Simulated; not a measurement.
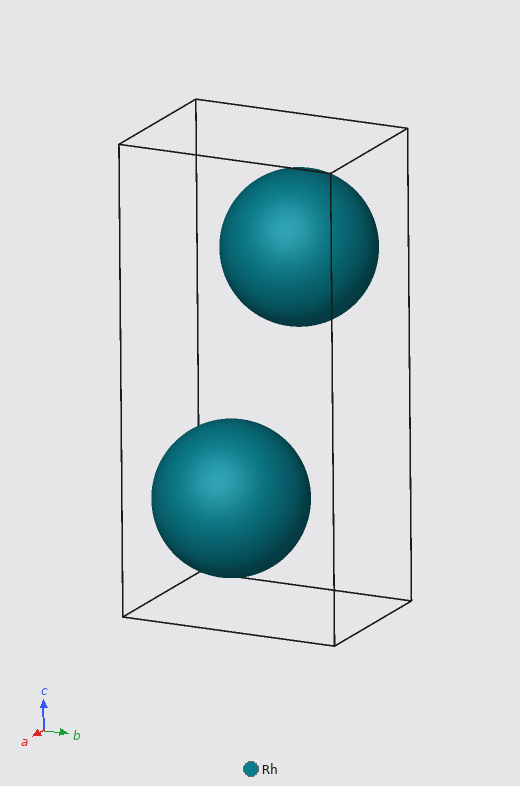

Drawn in the spheres-only manner and seen slightly off an axis. Thin lines show the conventional unit cell, with boundary atoms drawn in all their periodic places.

Cell parameters: a = 2.760 Å, b = 2.782 Å, c = 4.681 Å, α = 88.69°, β = 88.29°, γ = 63.41°.

How many atoms make up the cell?

2 (rhodium), counting shared atoms by their share.

Name the space group.

P-1 (No. 2), with Rh on 2i.

The structure comes from a structure listed in the Materials Project. The cell was then strained or its atoms displaced on purpose. An electronic-structure calculation with the program was run on it.

At this level of theory the cell isn't at rest (stretched, at -6 GPa and force components up to 2.5 eV/Å), so its distances can differ from those at equilibrium, the more so the softer the solid.

Time and hardware: the PBE single point behind this (2 atoms in its input) took 30 s (wall time) on one thread (processor not recorded). The program was a development build.
